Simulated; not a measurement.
BaSn₂: several calculations on one system

**1. Relaxation**

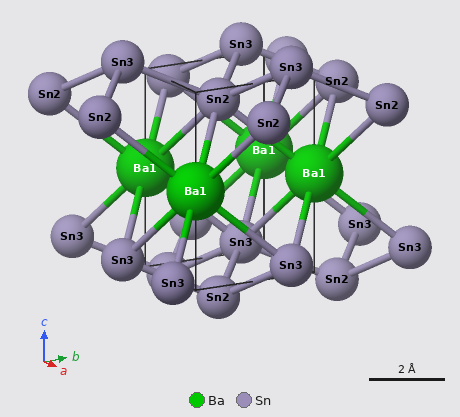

Starting structure of a crystal of BaSn₂ (built on the BaSn2-type type). Style: ball-and-stick. Shown: the cell of the calculation, slightly off an axis.

Case: volume × 0.960.

Computed with DFT PBEsol, scalar-relativistic, plane waves, PAW.

The input:
```yaml
crystal:
  lattice:
    - [4.625520792, 0.0, 0.0]
    - [-2.312760396, 4.0058185116, 0.0]
    - [0.0, 0.0, 5.3328178919]
  atoms:
    - { symbol: Ba, position: [0.0, 0.0, 0.5] }
    - { symbol: Sn, position: [0.6666666667, 0.3333333333, 0.8951247935] }
    - { symbol: Sn, position: [0.3333333333, 0.6666666667, 0.1048752065] }
basis:
  ecutwfc: 420
  ecutrho_ratio: 4
kpoints:
  mp_grid: { grid: [8, 8, 6] }
hamiltonian:
  xc: pbesol
scf:
  occupations: { method: gaussian, width: 0.05 }
output:
  forces: true
  stress: true
  eigenvalues: true
relax:
  f_tol: 0.01
  max_steps: 40
  cell: { stress_tol: 0.1, fix: [volume] }
```

Launched with:
```bash
dft run input.yaml --threads 4 --pin off --max-ram 4096MiB --backend cpu --events-out ev --progress --plain --runs-dir out
```

**Predict the outcome.**

The energy falls by 0.2 meV per atom in 1 accepted move (2 points after the start). Largest force component: 0.013 eV/Å at the start, 0.00038 eV/Å at the end. Pressure: 1.70 GPa at the start and 1.64 GPa at the end. At 1 point the geometry stayed and the basis and grid were re-selected for the new cell (energy shift of less than 0.05 meV per atom at most each time). No atom moves by more than 0.005 Å relative to the cell. The drawn cell changes at constant volume: a = b 4.626 → 4.636 Å (+0.2 %), c 5.333 → 5.309 Å (−0.5 %). Some distances before and after: Sn2–Sn3 2.895 → 2.900 Å. The space group stays P-3m1 (No. 164). The run took of the order of 26 core-seconds on a shared host.

**2. Relaxation**

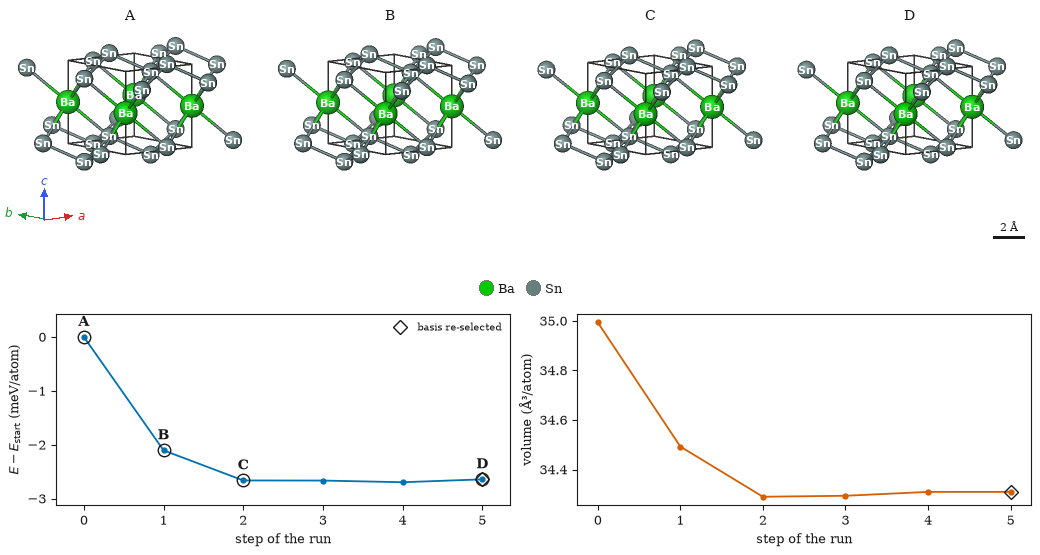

Frames of a relaxation of solid BaSn2 (built on the BaSn2-type type), marked on the history of the run. A ball-and-stick model of the cell of the calculation, seen from a free direction.

Computed with DFT PBEsol, scalar-relativistic, plane waves, PAW. Settings: plane-wave cutoff 420 eV; k-point mesh 8 × 8 × 6; occupations gaussian; smearing width 0.05 eV; no spin polarisation; cell and atoms relaxed; force threshold 0.01 eV/Å; at most 60 steps.

What happens along the run?

Answer. The largest moves relative to the cell, 0.007 Å, are those of Sn atoms. Ba stays in place. The volume changes by −2.0 %, with a = b 4.667 → 4.682 Å (+0.3 %), c 5.564 → 5.421 Å (−2.6 %). Among the contacts that change: Ba–Sn 3.484 → 3.451 Å. The space group stays P-3m1 (No. 164). The energy falls by 2.6 meV per atom in 4 accepted moves (5 points after the start). The largest force component goes from 0.021 to under 0.0001 eV/Å. Pressure: −0.53 GPa at the start and 0.00 GPa at the end. At 1 point the geometry stayed and the basis and grid were re-selected for the new cell (energy shift of 0.1 meV per atom at most each time). The run took roughly 50 core-seconds on a shared host. Energy changes below include the shifts from bases selected anew. From step 0 to 1: volume −1.4 %, energy −2.1 meV per atom. From step 1 to 2: volume −0.6 %, energy −0.6 meV per atom. From step 2 to 5: energy +0.0 meV per atom.

**3. A change**

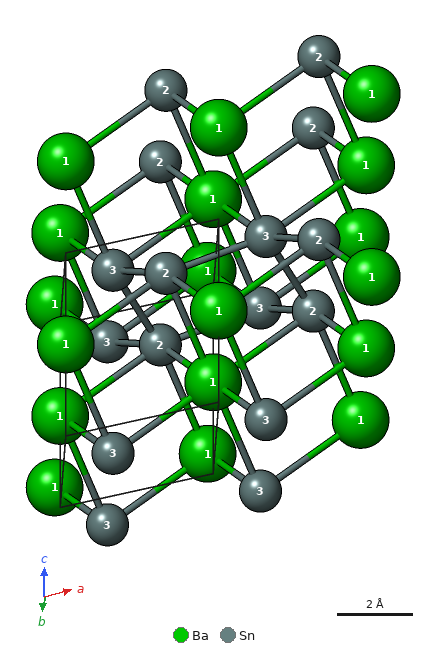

This is crystalline BaSn$_{2}$ (built on the BaSn2-type type). A ball-and-stick model of the cell of the calculation, repeated 2 × 2 × 2 with one cell outlined, seen from a free direction.

These are results of DFT PBEsol, scalar-relativistic, plane waves, PAW, not measurements. Settings: plane-wave cutoff 420 eV; k-point mesh 8 × 8 × 6; occupations gaussian; smearing width 0.05 eV; no spin polarisation.

The variant: The volume is changed by +2.0 %. The cell's shape and the atoms are relaxed at that volume.

Input file:
```yaml
crystal:
  lattice:
    - [4.7132946893, 0.0, 0.0]
    - [-2.3566473447, 4.0818329365, 0.0]
    - [0.0, 0.0, 5.4570480658]
  atoms:
    - { symbol: Ba, position: [0.0, 0.0, 0.5] }
    - { symbol: Sn, position: [0.6666666667, 0.3333333333, 0.8956991687] }
    - { symbol: Sn, position: [0.3333333333, 0.6666666667, 0.1043008313] }
basis:
  ecutwfc: 420
  ecutrho_ratio: 4
kpoints:
  mp_grid: { grid: [8, 8, 6] }
hamiltonian:
  xc: pbesol
scf:
  occupations: { method: gaussian, width: 0.05 }
output:
  forces: true
  stress: true
  eigenvalues: true
relax:
  f_tol: 0.01
  max_steps: 40
  cell: { stress_tol: 0.1, fix: [volume] }
```

Command:
```bash
dft run input.yaml --threads 4 --pin off --max-ram 4096MiB --backend cpu --events-out ev --progress --plain --runs-dir out
```

> What is the effect?

Energy change: +1.5 meV per atom. Pressure: 0.0 GPa before, −0.7 GPa after. The drawn cell changes as follows: a = b 4.682 → 4.708 Å (+0.5 %), c 5.421 → 5.469 Å (+0.9 %); the volume changes by +2.0 %. The atoms keep their places relative to the cell (all moves are under 0.005 Å). Some distances before and after: Ba–Sn 3.451 → 3.476 Å, Sn–Sn 2.930 → 2.946 Å. The space group stays P-3m1 (No. 164).
